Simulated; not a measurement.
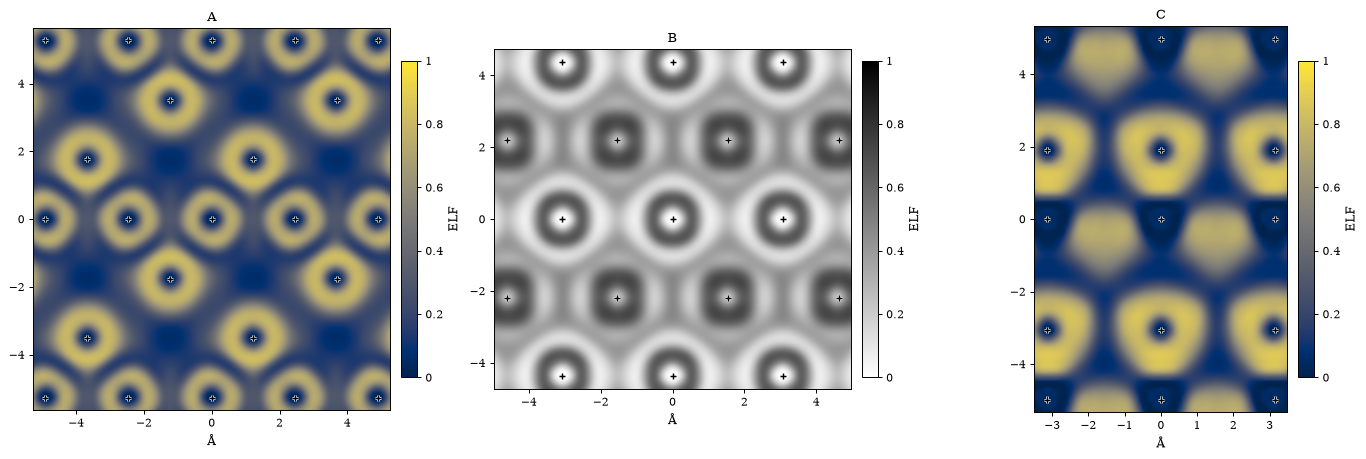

The electron localisation function of 3 systems, each on a plane through atoms (crosses mark nuclei in the plane).

Computed with DFT, PBEsol, PAW with the program's default frozen-core files, scalar-relativistic.

System 1: TaN, the (110) plane of the conventional cell. Space group P6₃/mmc; computed pressure about 49 GPa in this cell.

```
Ta N
1.0
     3.04800    0.00000    0.00000
    -1.52400    2.63965    0.00000
     0.00000    0.00000    4.91800
Ta N
2 2
Direct
  0.00000 0.00000 0.00000
  0.00000 0.00000 0.50000
  0.33333 0.66667 0.25000
  0.66667 0.33333 0.75000
```

System 2: TiOs, the (101̄) plane of the conventional cell. Space group P4/mmm; changed on purpose from its base cell (zz strain of +1 %, PAW files); computed pressure about −7 GPa in this cell; computed without spin polarisation.

System 3: AlN, the (100) plane of the conventional cell. Space group P6₃mc; changed on purpose from its base cell (equal xx and yy strain of +1 %, PAW files); computed pressure about −3 GPa in this cell.

```
Al N
1.0
     3.14211    0.00000    0.00000
    -1.57106    2.72115    0.00000
     0.00000    0.00000    4.97800
Al N
2 2
Direct
  0.33333 0.66667 0.00000
  0.66667 0.33333 0.50000
  0.33333 0.66667 0.38500
  0.66667 0.33333 0.88500
```

Match each panel to its system.

Panel A is system 1, TaN: the plane holds Ta and N. Ta–N (2.15 Å): the ELF peaks at about 0.80 in the valence shell of N, 0.6 Å from its nucleus, and is about 0.15 at the midpoint (no shared electron pair shows on this line). Panel B is system 2, TiOs: the plane holds Ti and Os. Ti–Os (2.68 Å): the ELF is about 0.35 at the midpoint. Panel C is system 3, AlN: the plane holds Al and N. Al–N (1.92 Å): the ELF peaks at about 0.90 in the valence shell of N, 0.7 Å from its nucleus, and is about 0.85 at the midpoint.

Time and hardware: 3 timed runs behind this (inputs of 2 to 4 atoms) needed 2.7 to 47 s of wall time each, on one thread of Intel Xeon 6975P-C (Granite Rapids) or Intel Xeon Platinum 8488C (Sapphire Rapids). Launch command of the longest: `dft run input.yaml --threads 1 --pin off --max-ram 6144MiB --backend cpu --events-out ev --progress --plain --runs-dir out`. The hosts were shared, and the program was a development build.
